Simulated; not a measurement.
# Run report: Al9Ga9CN17, geometry relaxation (part 1 of 4)

- system: Al9Ga9CN17 (defect cell, 36 atoms in the cell)
- method: DFT PBE, scalar-relativistic, plane waves, PAW, spin-polarised

The structure derives from a Materials Project entry. It belongs to a series of runs on one base structure; here: C on a N site (c), charge +0, atoms relaxed at the host's cell. Figures and captions count atoms from 1; the log counts them from 0 in places.

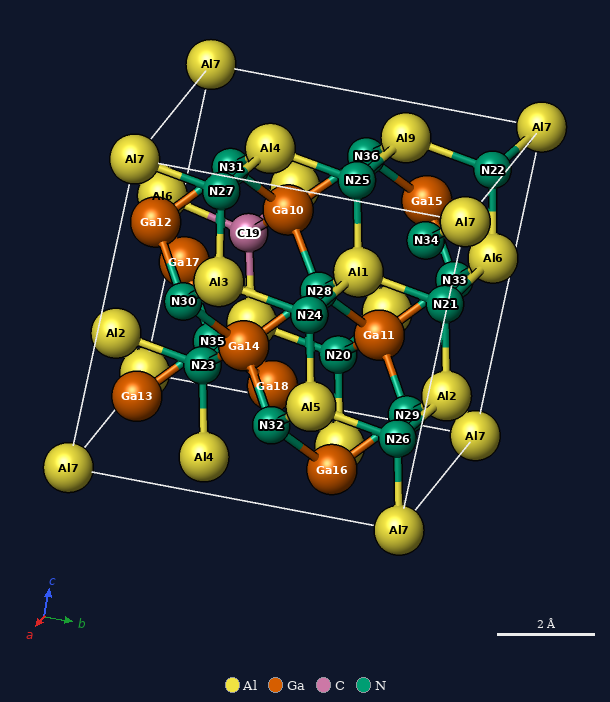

**Figure 1.** The starting structure (ball-and-stick view of the cell of the calculation, seen at an oblique angle; atoms are numbered from 1 in the order of the input). An atom can appear more than once, as a periodic image.

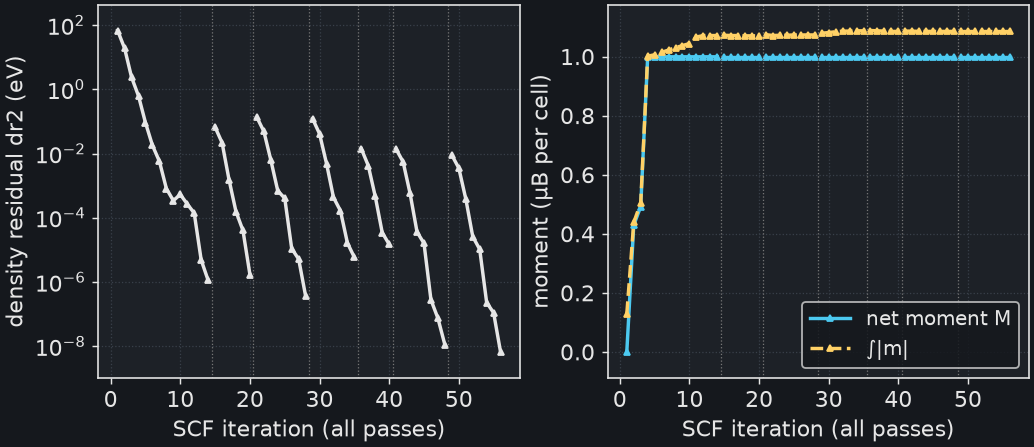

**Figure 2.** Convergence of the self-consistent field: density residual dr2 and magnetic moment against the SCF iteration. The dotted lines part the SCF passes of the relaxation: geometry steps, rejected trials and re-solves on a re-selected basis. The 7 passes take 5 to 14 iterations each, 56 in all. The net moment goes from 0.0 to 1.0 μB per cell.

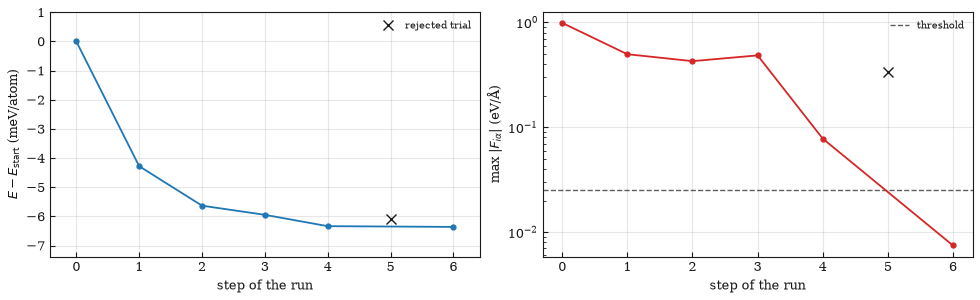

**Figure 3.** Progress of the relaxation, step by step (the first geometry is step 0 here and step 1 in the log).

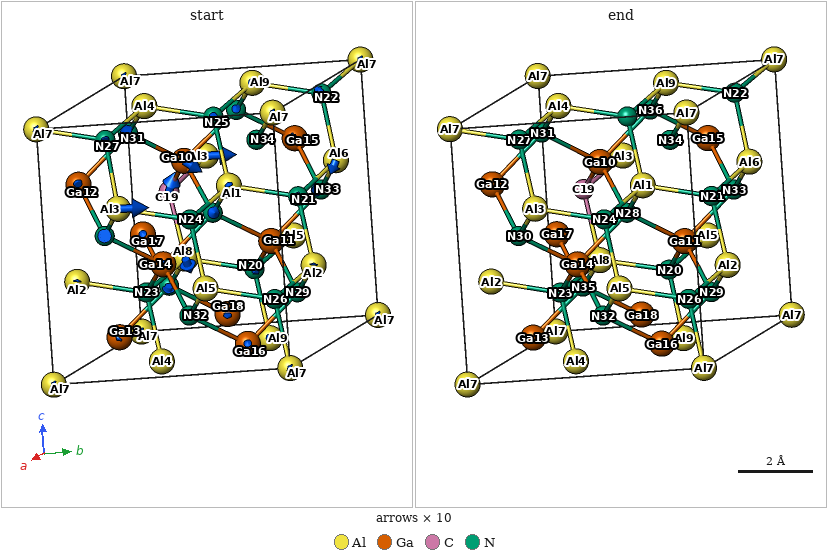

**Figure 4.** Before (left) and after (right) the relaxation, at one scale (ball-and-stick view of the cell of the calculation, seen slightly off an axis). The blue arrows give the displacements, magnified 10 times. Al3 moves most: 0.086 Å. Largest moves by element: Al 0.086 Å, C 0.066 Å, Ga 0.060 Å, N 0.040 Å. The lattice vectors keep their values. Distances before and after: Al8–C19 1.882 → 1.973 Å, Ga10–N31 1.889 → 1.970 Å, Al3–N24 2.006 → 1.925 Å, Al6–N22 1.856 → 1.914 Å. Among the angles that change: C19–Al3–N27 113.4° → 109.3°, Al6–C19–Al8 115.5° → 111.5°, Al6–C19–Ga10 104.7° → 108.5°. The energy falls by 6.4 meV per atom in 6 geometry steps. Largest force component: 0.99 eV/Å at the start, 0.0075 eV/Å at the end. The line search rejected the trial step at point 5 (counted from 0) and went back. (Atoms are counted from 1 in the order of the input.)

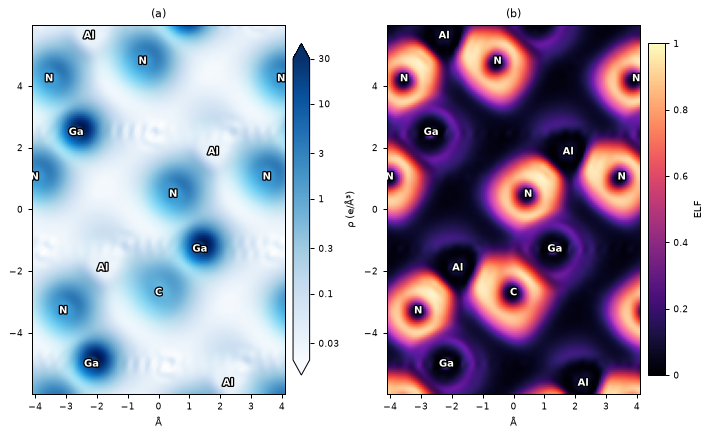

**Figure 5.** (a) valence charge density (pseudo); (b) ELF on the (011̄) plane of the calculation cell. Atoms in the plane: Al, Ga, C and N. Al–N (1.91 Å): the density is about 0.67 e/Å³ at the midpoint; the ELF peaks at about 0.90 between the atoms (a shared but strongly polarised pair). Ga–N (1.95 Å): ρ is about 0.74 e/Å³ halfway; the ELF is about 0.45 at the midpoint. Ga–C (1.95 Å): the density is about 0.78 e/Å³ at the midpoint; the ELF is about 0.60 at the midpoint. Away from the nuclei the density in this plane falls to 0.01 e/Å³ at its lowest. The fields are those of the smooth PAW valence density.

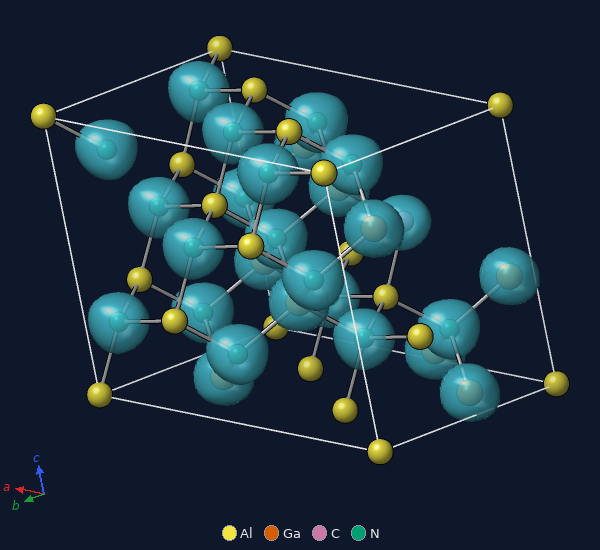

**Figure 6.** Isosurface of the valence charge density (pseudo) at 1 e/Å³ (cyan), seen at an oblique angle. Sticks mark near contacts. The outline is the calculation cell. At this value the density breaks into separate islands; it holds about 60 % of the electrons treated as valence (semicore included). It is pinched off along the Al–N (1.89 Å), Ga–N (1.94 Å), Ga–C (1.95 Å) and Al–C (1.97 Å) contacts. On the grid the lowest density along these lines, outside the cores, is 0.58 e/Å³ (Al–N, 1.89 Å), 0.73 e/Å³ (Ga–N, 1.94 Å), 0.77 e/Å³ (Ga–C, 1.95 Å) and 0.53 e/Å³ (Al–C, 1.97 Å).

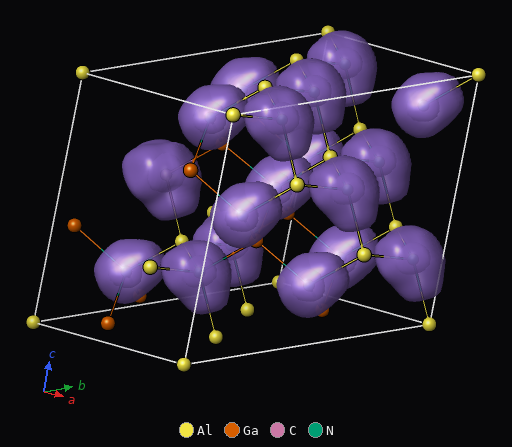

**Figure 7.** Isosurface of the electron localisation function at 0.7 (purple), seen at an oblique angle. Only the valence region is drawn (cores and ρ < 0.01 e/Å³ removed). Sticks mark near contacts. The outline is the calculation cell. Along the contacts the grid gives the following. Ga–N (1.94 Å): the ELF is about 0.45 at the midpoint.

The input and output of the run follow.

The input:
```yaml
crystal:
  lattice:
    - [4.7583312058, 2.7472238025, 5.1427755772]
    - [-4.7583312058, 2.7472238026, 5.1427755772]
    - [-1.0e-10, -5.4944476051, 5.1427755772]
  atoms:
    - { symbol: Al, position: [0.666431796, 0.666431796, 0.666431796] }
    - { symbol: Al, position: [0.666431796, 0.9997651293, 0.3330984626] }
    - { symbol: Al, position: [0.9990522735, 0.3206475294, 0.6673866067], spin: 0.2 }
    - { symbol: Al, position: [0.666431796, 0.3330984626, 0.9997651293] }
    - { symbol: Al, position: [0.9997651293, 0.666431796, 0.3330984626] }
    - { symbol: Al, position: [0.3282265271, 0.9938013108, 0.6743454149], spin: 0.2 }
    - { symbol: Al, position: [0.9997651293, 0.9997651293, 0.9997651293] }
    - { symbol: Al, position: [0.3343561016, 0.3340089053, 0.3330846205], spin: 0.2 }
    - { symbol: Al, position: [0.3330984626, 0.666431796, 0.9997651293] }
    - { symbol: Ga, position: [0.3912570298, 0.3785317655, 0.7251619751], spin: 0.2 }
    - { symbol: Ga, position: [0.3879792369, 0.7213125703, 0.3879792369] }
    - { symbol: Ga, position: [0.7213125703, 0.0546459036, 0.7213125703] }
    - { symbol: Ga, position: [0.3879792369, 0.0546459036, 0.0546459036] }
    - { symbol: Ga, position: [0.7213125703, 0.3879792369, 0.3879792369] }
    - { symbol: Ga, position: [0.0546459036, 0.7213125703, 0.7213125703] }
    - { symbol: Ga, position: [0.7213125703, 0.7213125703, 0.0546459036] }
    - { symbol: Ga, position: [0.0546459036, 0.0546459036, 0.3879792369] }
    - { symbol: Ga, position: [0.0546459036, 0.3879792369, 0.0546459036] }
    - { symbol: C, position: [0.2619897712, 0.2566522646, 0.5867126994], spin: 0.2 }
    - { symbol: "N", position: [0.2594433652, 0.5927766985, 0.2594433652] }
    - { symbol: "N", position: [0.5927766985, 0.9261100319, 0.5927766985] }
    - { symbol: "N", position: [0.2594433652, 0.9261100319, 0.9261100319] }
    - { symbol: "N", position: [0.5927766985, 0.2594433652, 0.2594433652] }
    - { symbol: "N", position: [0.9261100319, 0.5927766985, 0.5927766985] }
    - { symbol: "N", position: [0.5927766985, 0.5927766985, 0.9261100319] }
    - { symbol: "N", position: [0.9261100319, 0.9261100319, 0.2594433652] }
    - { symbol: "N", position: [0.9261100319, 0.2594433652, 0.9261100319] }
    - { symbol: "N", position: [0.542723383, 0.542723383, 0.542723383] }
    - { symbol: "N", position: [0.542723383, 0.8760567163, 0.2093900497] }
    - { symbol: "N", position: [0.8760567163, 0.2093900497, 0.542723383] }
    - { symbol: "N", position: [0.542723383, 0.2093900497, 0.8760567163] }
    - { symbol: "N", position: [0.8760567163, 0.542723383, 0.2093900497] }
    - { symbol: "N", position: [0.2093900497, 0.8760567163, 0.542723383] }
    - { symbol: "N", position: [0.8760567163, 0.8760567163, 0.8760567163] }
    - { symbol: "N", position: [0.2093900497, 0.2093900497, 0.2093900497] }
    - { symbol: "N", position: [0.2093900497, 0.542723383, 0.8760567163] }
  host:
    lattice:
      - [3.1722208039, 0.0, 0.0]
      - [-1.5861104019, 2.7472238026, 0.0]
      - [0.0, 0.0, 5.1427755772]
    atoms:
      - { symbol: Al, position: [0.0, 0.0, 0.9992953879] }
      - { symbol: Ga, position: [0.6666666667, 0.3333333333, 0.4972710442] }
      - { symbol: "N", position: [0.6666666667, 0.3333333333, 0.1116634289] }
      - { symbol: "N", position: [0.0, 0.0, 0.628170149] }
basis:
  ecutwfc: 420
  xc_grid: 2
kpoints:
  mp_grid: { grid: [2, 2, 2], shift: [0.5, 0.5, 0.5] }
hamiltonian:
  xc: pbe
scf:
  occupations: { method: gaussian, width: 0.01 }
output:
  forces: true
  stress: false
  eigenvalues: true
  populations: true
  charged_corrections:
    defect_position: [0.25944337, 0.25944337, 0.5927767]
    epsilon: [[9.311, 0.0, 0.0], [0.0, 9.311, 0.0], [0.0, 0.0, 10.5141]]
  write_density: true
  write_potential: true
  elf: true
  volumetric_format: npy
magnetization:
  spin_polarized: true
relax:
  adjacent_minimum: "off"
  f_tol: 0.025
  max_steps: 45
```

Launch command:
```bash
dft run input.yaml --threads 4 --pin off --max-ram 10240MiB --backend cpu --events-out ev --progress --plain --runs-dir out
```

The program's output:
```
Engine: dft, x86_64-unknown-linux-gnu
Pseudopotentials: kind: paw
Pseudopotential: Al, paw, valence charge 3, recommended cutoff 420 eV (normal), Al.paw
Pseudopotential: Ga, paw, valence charge 13, recommended cutoff 420 eV (normal), Ga.paw
Pseudopotential: C, paw, valence charge 4, recommended cutoff 420 eV (normal), C.paw
Pseudopotential: N, paw, valence charge 5, recommended cutoff 420 eV (normal), N.paw
Functional definition: PBE
  parameter kappa = 0.804
  parameter beta = 0.06672455060314922
  exchange = pbe_x(kappa = kappa, mu = beta*pi^2/3)
  correlation = pbe_c(beta = beta)
Crystal: 36 atoms, lattice volume = 403.364 Å³
Basis set: ecut = 420 eV, 7913 PW (Γ), exchange–correlation on 108×108×108 points (8 copies of the dense FFT grid, shifted against one another)
Bands: 153, of which v1, the nominal top of the filled ones, is band 117 counted from 1 (116 counted from 0)
Symmetry: 1 space group operations
Space group: P1 (ITA 1), of the structure as read, at distance tolerance 7.4e-5 Å
Magnetic group: BNS 1.1 (UNI 1), of the structure as read, at distance tolerance 7.4e-5 Å
k-points: 4 of 8 (time reversal used)
Non-local potential: Al, projectors of the file, l = 0: 2, l = 1: 2, l = 2: 1
Non-local potential: Ga, projectors of the file, l = 0: 2, l = 1: 2, l = 2: 3, l = 3: 1
Non-local potential: C, projectors of the file, l = 0: 2, l = 1: 2, l = 2: 1
Non-local potential: N, projectors of the file, l = 0: 2, l = 1: 2, l = 2: 1
PAW form: soft (Blöchl's): semilocal exchange-correlation on the pseudo side does not see the compensation charge
PAW one-centre angular grid: Al, 110 points (default); XC on 64 Gauss nodes
PAW one-centre angular grid: Ga, 590 points (default); XC on 64 Gauss nodes
PAW one-centre angular grid: C, 110 points (default); XC on 64 Gauss nodes
PAW one-centre angular grid: N, 110 points (default); XC on 64 Gauss nodes
Initial density: superposition of atomic densities (chi_scale 0.1, normalization cell, long waves kept (reshape's long-wave potential 0.23 eV rms))
Starting moments: Σ|m| = 1 μB on 5 of 36 sites
Initial wavefunctions: pseudopotential atomic-orbital guess
Functional: x = pbe(κ = 0.804, μ = 0.2195149727645171), c = pbe(β = 0.06672455060314922)
```

The PBE relaxation behind this (36 atoms in its input) took 5.3 min of wall time on 4 threads of Intel Xeon at 2.5 GHz (Skylake/Cascade Lake), with a peak memory of 1.6 GiB. The machine was shared, so the time is rough. The program was a development build.
